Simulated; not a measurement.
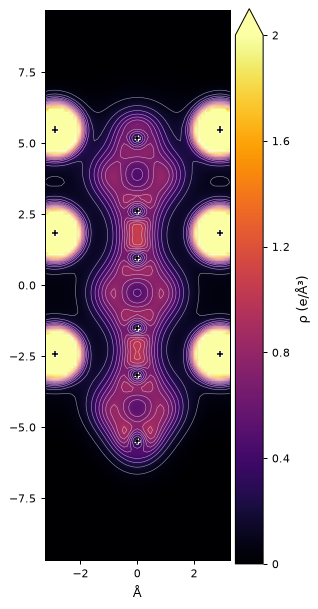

The valence pseudo-density on a plane through atoms (crosses mark nuclei in the plane).

Level of theory: DFT PBE, scalar-relativistic, plane waves, PAW.

Candidates:
A. GdB6 (slab), a = 4.11 Å, b = 4.11 Å, c = 26.52 Å, α = 90.00°, β = 90.00°, γ = 90.00°. Built by placing these elements on a known structure type; spin-polarised.
B. HfN (slab), a = 3.23 Å, b = 3.23 Å, c = 25.37 Å, α = 90.00°, β = 90.00°, γ = 120.00°. 
C. HgTe, a = 6.65 Å, b = 6.65 Å, c = 6.65 Å, α = 90.00°, β = 90.00°, γ = 90.00°. Space group F-43m; a generated structure, not necessarily the stable one; built by placing these elements on a known structure type.

### Which system is this?

Candidate A: GdB6 on the (11̄0) plane of the calculation cell, a cut from vacuum to vacuum, which holds B and Gd. B–B (1.64 Å): the density is about 1.1 e/Å³ at the midpoint. B–B (1.65 Å): the density is about 1 e/Å³ at the midpoint.

Wall-clock times: PBE cell relaxation (2 atoms), 11 s on 2 threads; PBE relaxation (2 runs, 8 to 21 atoms), 2.7 to 6.1 min each on 2 to 4 threads. They ran on Arm Neoverse V1 or Arm Neoverse V2. This isn't a like-for-like benchmark. The hosts were shared with other jobs. The program was a development build.
